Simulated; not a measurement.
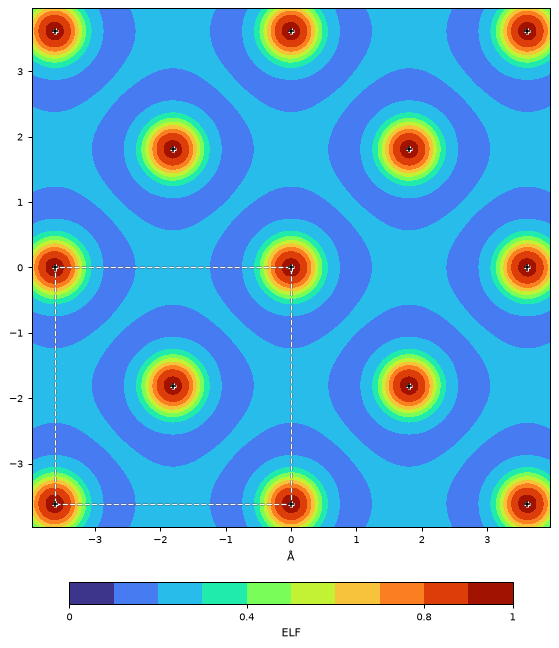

The electron localisation function on a plane through atoms (crosses mark nuclei in the plane).

These are results of Kohn-Sham DFT of a periodic cell, PBEsol, built-in PAW, not measurements.

Candidates:
A. Cu, a = 3.62 Å, b = 3.62 Å, c = 3.62 Å, α = 90.00°, β = 90.00°, γ = 90.00°. Space group Fm-3m; computed pressure about −7 GPa in this cell.
B. Ti, a = 3.24 Å, b = 3.24 Å, c = 3.24 Å, α = 90.00°, β = 90.00°, γ = 90.00°. Space group Im-3m; computed pressure about −3 GPa in this cell.
C. Ni$_{3}$Pt, a = 3.62 Å, b = 3.62 Å, c = 3.62 Å, α = 90.00°, β = 90.00°, γ = 90.00°. Space group Pm-3m; a structure from a database of computed crystals, not necessarily the ambient phase; computed pressure about −6 GPa in this cell; spin-polarised.

### Which candidate gave the map?

Candidate A: Cu on the (001) plane of the conventional cell, which holds Cu. Cu–Cu (2.56 Å): the ELF is about 0.20 at the midpoint (no localised pair shows between them).

Run times: 3 timed runs behind this (PBEsol single point) took 1.9 to 9.4 s of wall time each, on 1 to 2 threads of Intel Xeon at 2.3 GHz or Intel Xeon at 2.5 GHz (Skylake/Cascade Lake). The hosts were shared with other jobs. The program was a development build.
